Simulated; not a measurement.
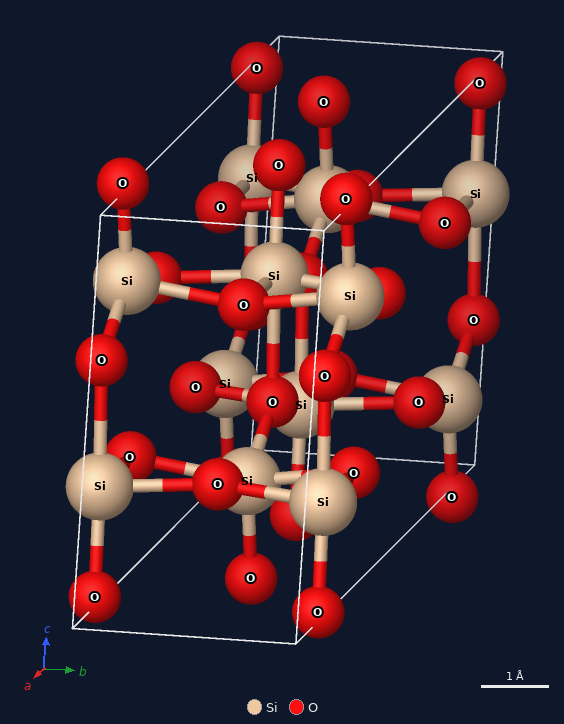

View slightly off an axis, drawn as a ball-and-stick model. The conventional unit cell is drawn as a box.

SiO2, space group C2/m (No. 12), a = 10.50 Å, b = 3.45 Å, c = 6.19 Å, α = 90.00°, β = 105.48°, γ = 90.00°.

Computational set-up: unnamed code, DFT r2SCAN, scalar-relativistic, plane waves, PAW, plane waves up to 500 eV, k-points about 0.26 Å⁻¹ apart, Gaussian smearing of 0.02 eV, no spin polarisation.

**Classify it as metallic or gapped, with the value.**

An insulator at this level, with a gap of 6.25 eV.

**Give the pressure and its sign.**

The computed pressure is 0.0 GPa, close to zero.

It goes back to a structure listed in the Materials Project, with elements exchanged, so it need not be a known form of the compound. Earlier steps of the study, as a rule a relaxation of our own, may have changed the cell and positions, so they can lie some per cent off the listed ones. It went into a calculation with the program.

Timing: the run behind this (12 atoms in its input, 3 SCF iterations) took 61 s of wall time on 2 threads of Arm Neoverse V2, with a peak memory of 0.99 GiB. The host was shared with other jobs. The program was a development build.
